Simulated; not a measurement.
## Geometry relaxation, with input and output: TiO$_{2}$ (part 2 of 2)

Continued. System: TiO$_{2}$ (P4₂/mnm, 6 atoms in the cell). Method: DFT PBEsol, scalar-relativistic, plane waves, PAW, no spin polarisation; cutoff 420 eV, 6×6×12 k-mesh, fixed occupations. The structure derives from an entry of the Crystallography Open Database.

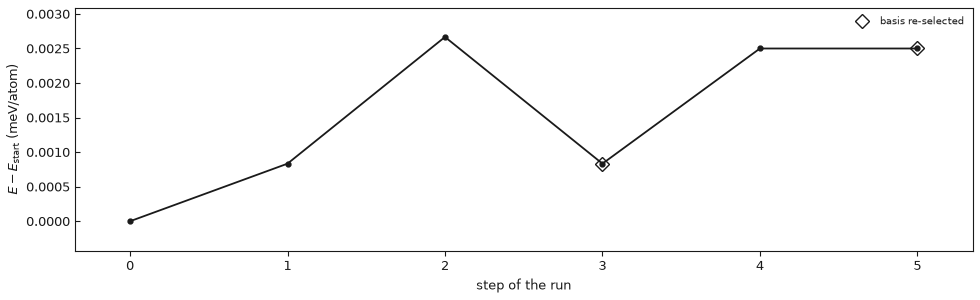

Fig. 1: Progress of the relaxation, step by step (the first geometry is step 0 here and step 1 in the log). No atom moves by more than 0.005 Å. The cell doesn't change. The space group stays P4_2/mnm (No. 136). After 3 geometry steps the energy has risen by next to nothing (0.0 meV per atom). The largest force component goes from 0.0025 to under 0.0001 eV/Å. The pressure goes from 0.00 to 0.00 GPa. The basis was re-selected once at an unchanged geometry, which shifts the energy a little without any move. The energy change given includes the shifts at the re-selections in mid-walk, which come without any move. A last SCF at the same geometry on a re-selected plane-wave basis shifts the energy by next to nothing (0.0 meV per atom). (Atoms are counted from 1 in the order of the input.)

```
basis re-selected at this cell: Δ(F+E_penalty+E_count) = +2.741e-8 eV, ΔP = +0.000 GPa vs the last step (what re-selecting the basis moved, of the pressure what is left beyond the Pulay correction that the steps carried, after the strain that the cell walked since its last selection, with what the two solves' SCF thresholds leave and, on support functions, any second-order correction that the steps lacked; it is no measure of the basis error at this ecutwfc). This SCF's stress stands 3.61e-3 GPa from its target on what of the cell is left free (relax.cell.stress_tol is 1.00e-2 GPa) and its largest allowed force component is 2.11e-5 eV/Å (relax.f_tol is 1.00e-3 eV/Å): within both
SCF converged after 6 iterations
Free energy (F): -7199.607362 eV
Harris-Foulkes:  -7199.607362 eV  (|F-HF|=9.09e-13)
Internal energy: -7199.607362 eV  (E = F + TS)
E sigma→0 (E₀):  -7199.607362 eV
Fermi energy:    9.117672 eV
--- Per-component energies (eV) ---
  E_band       = -388.995936
  E_kinetic    = 1244.333993
  E_local      = -3071.335180  (includes V_loc(G=0)·N_el)
  E_nonlocal   = 200.170225
  E_hartree    = 1166.308321
  E_xc         = -487.099990
  E_vxc        = -620.062133  (∫ρ·V_xc dr)
  E_paw        = -2648.709321  (= ΣΔE_a)
  E_vpaw       = -474.729505  (= ΣTr[D̂ρ^β])
  E_aug_tail   = 0.010014  (compensation charges beyond the density's cutoff)
  E_ewald      = -3603.705345
  E_core_change = 0.419920  (= ΣΔE_core)
  E_smearing   = -0.000000  (= −TS)
  E_closure    = -0.000000  (closes the sum)
  Σ components = -7199.607362   (vs F -7199.607362, Δ=0.00e0)
--- Forces (eV/Å), atoms counted from 1 ---
  atom   1  Ti    -0.00000000    -0.00000000     0.00000000
  atom   2  Ti    -0.00000000    -0.00000000     0.00000000
  atom   3  O      0.00002113     0.00002113     0.00000000
  atom   4  O     -0.00002113     0.00002113     0.00000000
  atom   5  O     -0.00002113    -0.00002113     0.00000000
  atom   6  O      0.00002113    -0.00002113     0.00000000
  max |Σ_I F_I| component: 8.67e-19 eV/Å
--- Stress (GPa, compression-positive) ---
       -0.001693       0.000000       0.000000
        0.000000      -0.001693       0.000000
        0.000000       0.000000      -0.003614
  P = ⅓ Tr σ = -0.0023 GPa (-0.023 kbar)
--- Band table (eV; the first three rows and the last of 70) ---
  k-point 0: bands = ["-47.4424", "-47.4241", "-23.8873", "-23.8873", "-23.7115", "-23.7115", "-23.6687", "-23.6322", "-9.0587", "-7.8507", "-7.0779", "-7.0779", "3.2537", "3.6908", "4.0722", "5.2747", "5.2747", "6.5136", "6.5136", "7.1579", "8.4392", "8.6666", "8.6666", "9.1177", "10.9866", "11.2656", "11.5628", "11.6588", "11.6588", "13.6182"]
  k-point 1: bands = ["-47.4391", "-47.4214", "-23.8788", "-23.8788", "-23.7098", "-23.7098", "-23.7022", "-23.6674", "-8.9814", "-7.8052", "-7.1150", "-7.1150", "3.3599", "3.7718", "4.1545", "5.1713", "5.1713", "6.6804", "6.6804", "6.9288", "8.1209", "8.5206", "8.5206", "9.0876", "11.1822", "11.3450", "11.5096", "11.7518", "11.7518", "13.7289"]
  k-point 2: bands = ["-47.4299", "-47.4140", "-23.8550", "-23.8550", "-23.7925", "-23.7626", "-23.7057", "-23.7057", "-8.7642", "-7.6857", "-7.2160", "-7.2160", "3.6581", "3.9952", "4.3979", "5.0108", "5.0108", "6.3779", "7.0141", "7.0141", "7.4112", "8.1333", "8.1333", "8.9599", "11.4025", "11.5135", "11.5828", "11.9912", "11.9912", "13.5651"]
  k-point 69: bands = ["-47.3877", "-47.3877", "-24.1418", "-24.1418", "-23.7368", "-23.7368", "-23.7121", "-23.7121", "-7.7222", "-7.7222", "-7.3996", "-7.3996", "4.2954", "4.2954", "4.4861", "4.4861", "5.5571", "5.5571", "6.3428", "6.3428", "7.8110", "7.8110", "8.4428", "8.4428", "11.7394", "11.7394", "12.3563", "12.3563", "12.4248", "12.4248"]
--- Relaxed structure (4 steps of the walk, 4 accepted, 2 SCFs on fresh bases) ---
  F+E_penalty+E_count = -7199.60736237 eV   max|allowed force component| = 2.113e-5 eV/Å   (the final SCF, on the basis selected at the relaxed cell)
  cell:  # Å, volume = 61.9528 Å³
    - [4.591245760407944, -1.745759696884929e-36, 0.0]
    - [8.728798484424645e-37, 4.591245760407944, 0.0]
    - [0.0, 0.0, 2.9390009006594395]
  atoms:
    - { symbol: Ti, position: [2.498489557890146e-22, 2.5369278587807787e-22, 0.0] }
    - { symbol: Ti, position: [0.5, 0.5, 0.5] }
    - { symbol: O, position: [0.3044390391818739, 0.3044390391818739, 0.0] }
    - { symbol: O, position: [0.1955609608181261, 0.8044390391818739, 0.5] }
    - { symbol: O, position: [0.695560960818126, 0.695560960818126, 0.0] }
    - { symbol: O, position: [0.8044390391818739, 0.1955609608181261, 0.5] }
```

**Trajectory as extended XYZ (Å, eV, eV/Å), 6 frames, from step=1 to step=6**
```
6
Lattice="4.5909 0.0000 0.0000 0.0000 4.5909 0.0000 0.0000 0.0000 2.9392" Properties=species:S:1:pos:R:3:forces:R:3 step=1 energy=-7199.60738 pressure_GPa=0.00
Ti    0.0000    0.0000    0.0000    0.0000   0.0000   0.0000
Ti    2.2954    2.2954    1.4696    0.0000   0.0000   0.0000
O     1.3975    1.3975    0.0000    0.0025   0.0025   0.0000
O     0.8979    3.6929    1.4696   -0.0025   0.0025   0.0000
O     3.1934    3.1934    0.0000   -0.0025  -0.0025   0.0000
O     3.6929    0.8979    1.4696    0.0025  -0.0025   0.0000
6
Lattice="4.5909 0.0000 0.0000 0.0000 4.5909 0.0000 0.0000 0.0000 2.9393" Properties=species:S:1:pos:R:3:forces:R:3 step=2 energy=-7199.60737 pressure_GPa=0.00
Ti    0.0000    0.0000    0.0000    0.0000   0.0000   0.0000
Ti    2.2954    2.2954    1.4696    0.0000   0.0000   0.0000
O     1.3976    1.3976    0.0000    0.0014   0.0014   0.0000
O     0.8979    3.6930    1.4696   -0.0014   0.0014   0.0000
O     3.1933    3.1933    0.0000   -0.0014  -0.0014   0.0000
O     3.6930    0.8979    1.4696    0.0014  -0.0014   0.0000
6
Lattice="4.5911 0.0000 0.0000 0.0000 4.5911 0.0000 0.0000 0.0000 2.9392" Properties=species:S:1:pos:R:3:forces:R:3 step=3 energy=-7199.60736 pressure_GPa=0.00
Ti    0.0000    0.0000    0.0000    0.0000   0.0000   0.0000
Ti    2.2955    2.2955    1.4696    0.0000   0.0000   0.0000
O     1.3977    1.3977    0.0000   -0.0001  -0.0001   0.0000
O     0.8978    3.6932    1.4696    0.0001  -0.0001   0.0000
O     3.1934    3.1934    0.0000    0.0001   0.0001   0.0000
O     3.6932    0.8978    1.4696   -0.0001   0.0001   0.0000
6
Lattice="4.5911 0.0000 0.0000 0.0000 4.5911 0.0000 0.0000 0.0000 2.9392" Properties=species:S:1:pos:R:3:forces:R:3 step=4 energy=-7199.60737 pressure_GPa=0.00
Ti    0.0000    0.0000    0.0000    0.0000   0.0000   0.0000
Ti    2.2955    2.2955    1.4696    0.0000   0.0000   0.0000
O     1.3977    1.3977    0.0000   -0.0001  -0.0001   0.0000
O     0.8978    3.6932    1.4696    0.0001  -0.0001   0.0000
O     3.1934    3.1934    0.0000    0.0001   0.0001   0.0000
O     3.6932    0.8978    1.4696   -0.0001   0.0001   0.0000
6
Lattice="4.5912 0.0000 0.0000 0.0000 4.5912 0.0000 0.0000 0.0000 2.9390" Properties=species:S:1:pos:R:3:forces:R:3 step=5 energy=-7199.60736 pressure_GPa=-0.00
Ti    0.0000    0.0000    0.0000    0.0000   0.0000   0.0000
Ti    2.2956    2.2956    1.4695    0.0000   0.0000   0.0000
O     1.3978    1.3978    0.0000    0.0000   0.0000   0.0000
O     0.8979    3.6934    1.4695    0.0000   0.0000   0.0000
O     3.1935    3.1935    0.0000    0.0000   0.0000   0.0000
O     3.6934    0.8979    1.4695    0.0000   0.0000   0.0000
6
Lattice="4.5912 0.0000 0.0000 0.0000 4.5912 0.0000 0.0000 0.0000 2.9390" Properties=species:S:1:pos:R:3:forces:R:3 step=6 energy=-7199.60736 pressure_GPa=-0.00
Ti    0.0000    0.0000    0.0000    0.0000   0.0000   0.0000
Ti    2.2956    2.2956    1.4695    0.0000   0.0000   0.0000
O     1.3978    1.3978    0.0000    0.0000   0.0000   0.0000
O     0.8979    3.6934    1.4695    0.0000   0.0000   0.0000
O     3.1935    3.1935    0.0000    0.0000   0.0000   0.0000
O     3.6934    0.8979    1.4695    0.0000   0.0000   0.0000
```

This output came from the following input.

**The input**
```yaml
crystal:
  lattice:
    - [4.5908688276, 0.0, 0.0]
    - [0.0, 4.5908688276, 0.0]
    - [0.0, 0.0, 2.9392264215]
  atoms:
    - { symbol: Ti, position: [0.0, 0.0, 0.0] }
    - { symbol: Ti, position: [0.5, 0.5, 0.5] }
    - { symbol: O, position: [0.304410093, 0.304410093, 0.0] }
    - { symbol: O, position: [0.195589907, 0.804410093, 0.5] }
    - { symbol: O, position: [0.695589907, 0.695589907, 0.0] }
    - { symbol: O, position: [0.804410093, 0.195589907, 0.5] }
basis:
  ecutwfc: 420
kpoints:
  mp_grid: { grid: [6, 6, 12] }
hamiltonian:
  xc: pbesol
scf:
  occupations: { method: fixed }
output:
  forces: true
  stress: true
  eigenvalues: true
relax:
  adjacent_minimum: "off"
  f_tol: 0.001
  max_steps: 60
  cell: { stress_tol: 0.01 }
```

Launch command:
```bash
dft run input.yaml --threads 8 --pin off --max-ram 22528MiB --backend cpu --events-out ev --progress --plain --runs-dir out
```

**Summary**

```csv
quantity,value
outcome,converged
space group (tolerance 0.01 Å),P4₂/mnm (136)
electrons treated,48
free energy,−7199.6074 eV
Fermi energy,9.118 eV
gap on the k-point mesh,1.87 eV
pressure,0.00 GPa
final volume,61.95 Å³
largest force (length of the vector) at the end,under 0.001 eV/Å
final cell,"a = 4.591 Å, b = 4.591 Å, c = 2.939 Å, α = 90.00°, β = 90.00°, γ = 90.00°"
hardware,"8 threads of Arm Neoverse V1, 24 GiB of memory available, shared host"
wall time,6.8 s (CPU time 47 s)
peak memory,0.5 GiB
```
